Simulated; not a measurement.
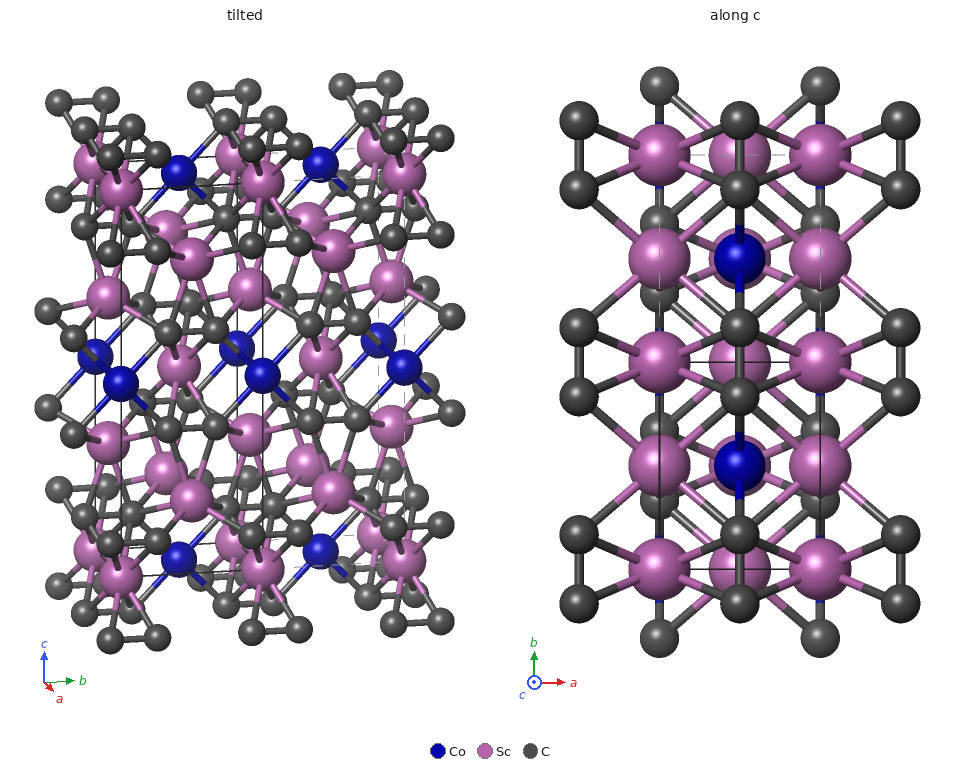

Structure drawing (ball-and-stick), viewed slightly off an axis and along the c axis. The conventional unit cell (solid box) is repeated to 1×2×1 cells. Some neighbours outside the box are added.

- The formula is Sc$_{3}$CoC$_{4}$.
- The structure has Immm (No. 71) symmetry and a body-centred orthorhombic lattice.
- The cell comprises 2 formula units: 6 Sc, 2 Co, 8 C.
- Co is surrounded by four C in a square planar arrangement. The neighbours of C are five Sc, one Co and one C. Sc takes two kinds of site: 2a with eight C; 4j with six C.
- The bonds build a three-dimensional framework.

The model is a measured structure from the Crystallography Open Database, scaled to 101.4 % of the listed volume; its atoms and cell weren't optimised. It was run through an electronic-structure code as a DFT input.

At this level of theory the cell isn't at rest (stretched, at -6 GPa), so its distances can differ from those at equilibrium, the more so the softer the solid.

The run behind this (8 atoms in its input) needed 1.7 min of wall time on 2 threads (processor not recorded). The program was a development build.
